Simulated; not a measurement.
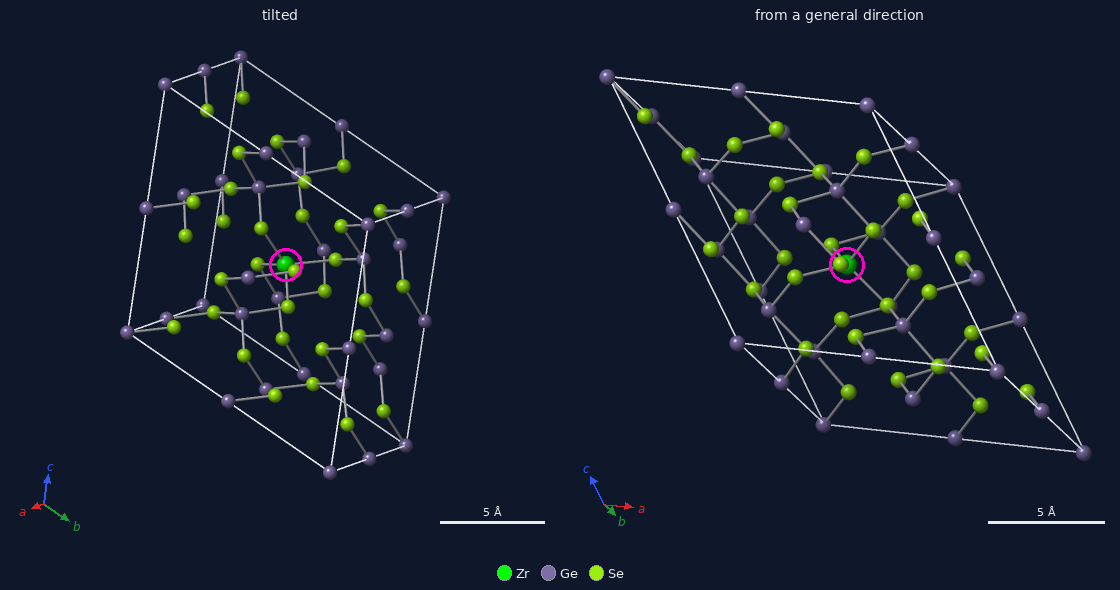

The crystal in a ball-and-stick representation, seen slightly off an axis and from a general direction. The supercell is drawn as a box. The host is GeSe₂, in a cell of 48 sites, and the cell is neutral. A ring marks the defect's site.

Which defect is modelled here, and what are its neighbours?

Answer. Zirconium on a germanium site (a substitutional impurity). It is bonded to four Se in a distorted tetrahedral arrangement at about 2.6 Å.

The atoms were relaxed in the host's cell with DFT PBE, scalar-relativistic, plane waves, PAW.

Time and hardware: the PBE relaxation behind this took 5 min of wall time on 4 threads of Intel Xeon Platinum 8259CL (Skylake/Cascade Lake). Shared machine; development build.
